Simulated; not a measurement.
# A series of single points on ZrO₂

System: ZrO₂ (3 atoms in the cell).
Method: DFT PBE, scalar-relativistic, plane waves, PAW, no spin polarisation.

The 7 runs differ only in the geometry, by a shift of atoms along one path in a fixed cell. The shift s is measured from run 4: O2 moves along the Cartesian direction (−0.58, −0.58, −0.58), and O3 with it in fixed proportion. The structure derives from an entry of the Crystallography Open Database.

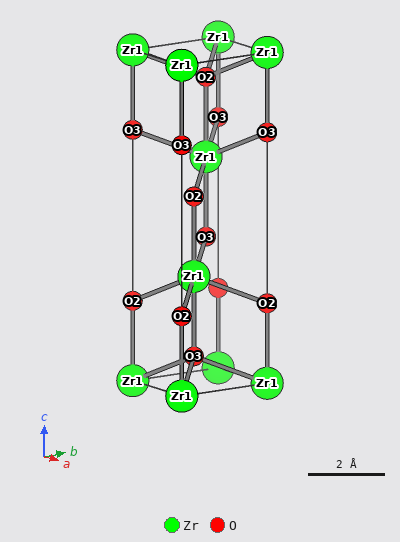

Figure 1. The structure of run 4 (ball-and-stick view of the cell 3 times as large as that of the calculation, set on its symmetry axes, seen slightly off an axis; atoms are numbered from 1 in the order of the input). An atom can appear more than once, as a periodic image.

### Input of run 4
```yaml
crystal:
  lattice:
    - [0.0, 2.5578981844, 2.5578981844]
    - [2.5578981844, 0.0, 2.5578981844]
    - [2.5578981844, 2.5578981844, 0.0]
  atoms:
    - { symbol: Zr, position: [0.0, 0.0, 0.0] }
    - { symbol: O, position: [0.2415357714, 0.2415357714, 0.2415357714] }
    - { symbol: O, position: [0.7584642286, 0.7584642286, 0.7584642286] }
basis:
  ecutwfc: 420
kpoints:
  mp_grid: { grid: [8, 8, 8] }
hamiltonian:
  xc: pbe
scf:
  occupations: { method: gaussian, width: 0.05 }
output:
  forces: true
  stress: true
  eigenvalues: true
```

Command:
```bash
dft run input.yaml --threads 2 --pin off --max-ram 5120MiB --backend cpu --events-out ev --progress --plain --runs-dir out
```

Lattice vectors (Å) and fractional positions of run 4:
```
   0.000000    2.557898    2.557898
   2.557898    0.000000    2.557898
   2.557898    2.557898    0.000000
Zr  0.000000  0.000000  0.000000
O   0.241536  0.241536  0.241536
O   0.758464  0.758464  0.758464
```

Run 5 differs from it as follows:
```diff
-    - { symbol: O, position: [0.2415357714, 0.2415357714, 0.2415357714] }
-    - { symbol: O, position: [0.7584642286, 0.7584642286, 0.7584642286] }
+    - { symbol: O, position: [0.2330715427, 0.2330715427, 0.2330715427] }
+    - { symbol: O, position: [0.7669284573, 0.7669284573, 0.7669284573] }
```

### Results, with one run withheld

| run | shift s of O2 (Å) | free energy per atom, from the lowest run given (meV) | pressure (GPa) | gap on the mesh (eV) | force along the path (eV/Å) |
| --- | --- | --- | --- | --- | --- |
| 1 | −0.3750 | 387.76 | 13.51 | 2.95 | 7.327 |
| 2 | −0.2250 | 86.78 | 3.93 | 3.25 | 4.448 |
| 3 | −0.1500 | 0.00 | 1.05 | 3.30 | 2.430 |
| 4 | 0.0000 | 4.02 | 1.20 | 3.30 | −2.913 |
| 5 | 0.0750 | ? | ? | ? | ? |
| 6 | 0.1500 | 329.44 | 12.24 | 3.17 | −10.538 |
| 7 | 0.1875 | 475.54 | 17.22 | 3.12 | −12.867 |

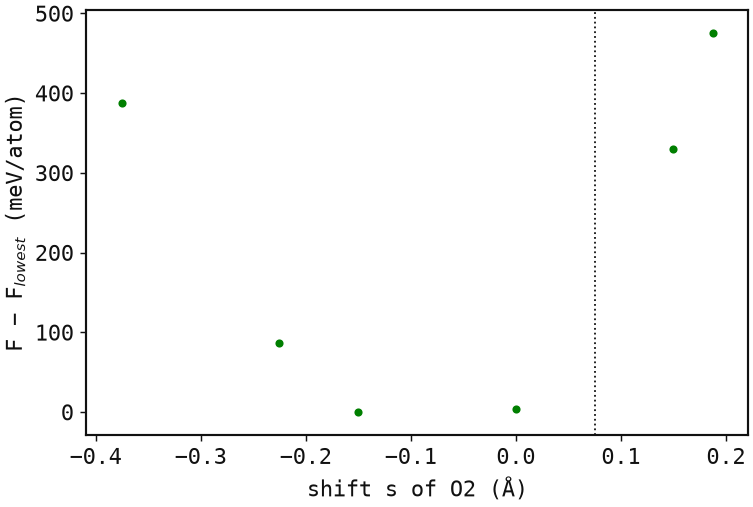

Figure 2. Free energy per atom of the runs given; the dotted line marks run 5.

Estimate the energy of run 5 from the others.

A cubic polynomial in the coordinate, fitted to the 6 runs given, misses them by at most 1.52 meV per atom. With x = s + 0.0687, it reads F = −32.719 + 81.27 x + 6195.9 x² + 4737.3 x³ (meV per atom). At run 5 it gives 120.96 meV per atom, and the run itself gives 119.14. The slope of the fit gives a force −dF/ds of −6.466 eV/Å along the path (summed over the atoms that move), and the printed forces give −6.399 eV/Å. The fit has its minimum at s = −0.0753 Å. The gap on the mesh lies between 2.95 eV (run 1) and 3.30 eV (run 3); run 5 has 3.25 eV. These are gaps of this functional on this mesh, which can miss the band edges; they aren't the measured gap.

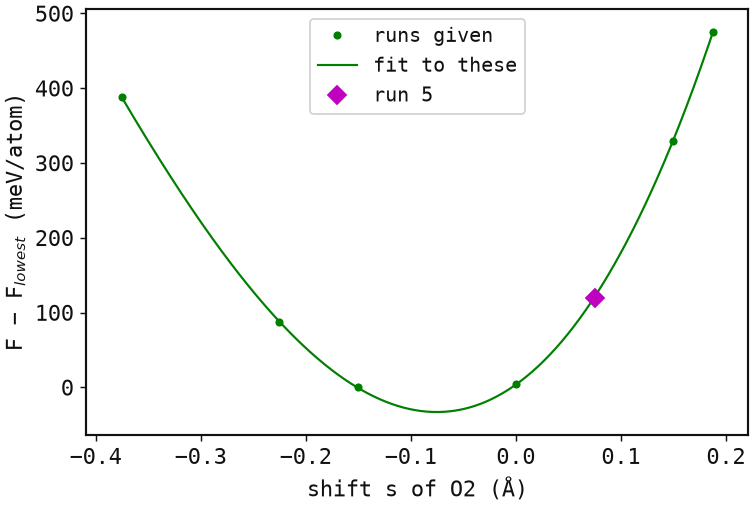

Figure 3. The fit and the withheld run.

### Output, shortened to warnings, some set-up lines, iterations and results (run 5)
```
Basis set: ecut = 420 eV, 645 PW (Γ), exchange–correlation on 50×50×50 points (8 copies of the dense FFT grid, shifted against one another)
Symmetry: 12 space group operations
k-points: 65 of 512
Initial density: superposition of atomic densities (neutral atoms: chi_scale 0, normalization atom), corrected by the library's trained network
[...]
SCF iter   1: F=—  HF=-5323.369376 eV  |F-HF|=—  |Δ(HF+E_count)|=         —  Δρ=2.95e-3  dr2=2.41e-3  ethr=1.77e-3  ⟨swp⟩=5.6  Hψ=4827  notcnv=0
SCF iter   2: F=—  HF=-5323.369244 eV  |F-HF|=—  |Δ(HF+E_count)|=   1.32e-4  Δρ=2.21e-3  dr2=1.35e-3  ethr=1.00e-5  ⟨swp⟩=2.1  Hψ=2549  notcnv=0
SCF iter   3: F=—  HF=-5323.368973 eV  |F-HF|=—  |Δ(HF+E_count)|=   2.71e-4  Δρ=6.96e-4  dr2=4.44e-5  ethr=5.63e-6  ⟨swp⟩=2.0  Hψ=1428  notcnv=0
SCF iter   4: F=—  HF=-5323.369033 eV  |F-HF|=—  |Δ(HF+E_count)|=   6.00e-5  Δρ=2.21e-4  dr2=3.72e-6  ethr=1.85e-7  ⟨swp⟩=2.7  Hψ=1865  notcnv=0
SCF iter   5: F=-5323.369047 eV  HF=-5323.369047 eV  |F-HF|=7.11e-8  |Δ(HF+E_count)|=   1.38e-5  Δρ=1.52e-5  dr2=3.47e-8  ethr=1.55e-8  ⟨swp⟩=2.0  Hψ=1773  notcnv=0
SCF iter   6: F=-5323.369047 eV  HF=-5323.369047 eV  |F-HF|=4.84e-9  |Δ(HF+E_count)|=   8.40e-8  Δρ=3.63e-6  dr2=1.30e-9  ethr=1.45e-10  ⟨swp⟩=2.4  Hψ=3806  notcnv=0
SCF 1 converged in 6 iterations: F = -5323.369047 eV  dr2 = 1.30e-9
SCF converged after 6 iterations
Free energy (F): -5323.369047 eV
Harris-Foulkes:  -5323.369047 eV  (|F-HF|=4.84e-9)
Internal energy: -5323.369047 eV  (E = F + TS)
E sigma→0 (E₀):  -5323.369047 eV
Fermi energy:    13.582103 eV
--- Per-component energies (eV) ---
  E_band       = -66.225481
  E_kinetic    = 687.994969
  E_local      = -1165.239095  (includes V_loc(G=0)·N_el)
  E_nonlocal   = 171.278131
  E_hartree    = 386.291726
  E_xc         = -312.012442
  E_vxc        = -382.908168  (∫ρ·V_xc dr)
  E_paw        = -3268.837044  (= ΣΔE_a)
  E_vpaw       = -149.939417  (= ΣTr[D̂ρ^β])
  E_aug_tail   = 0.004941  (compensation charges beyond the density's cutoff)
  E_ewald      = -1822.850234
  E_smearing   = -0.000000  (= −TS)
  E_closure    = -0.000000  (closes the sum)
  Σ components = -5323.369047   (vs F -5323.369047, Δ=0.00e0)
--- Forces (eV/Å), atoms counted from 1 ---
  atom   1  Zr     0.00000000    -0.00000000     0.00000000
  atom   2  O      1.84730174     1.84730174     1.84730174
  atom   3  O     -1.84730174    -1.84730174    -1.84730174
  max |Σ_I F_I| component: 2.22e-16 eV/Å
--- Stress (GPa, compression-positive) ---
        5.093265       5.535222       5.535222
        5.535222       5.093265       5.535222
        5.535222       5.535222       5.093265
  P = ⅓ Tr σ = 5.0933 GPa (50.933 kbar)
```

Timing: 7 timed runs behind this (PBE single point; inputs of 3 atoms) took 0.92 to 0.94 s of wall time each (median 0.93 s), on 2 threads of Arm Neoverse V2. The hosts were shared, and the program was a development build.
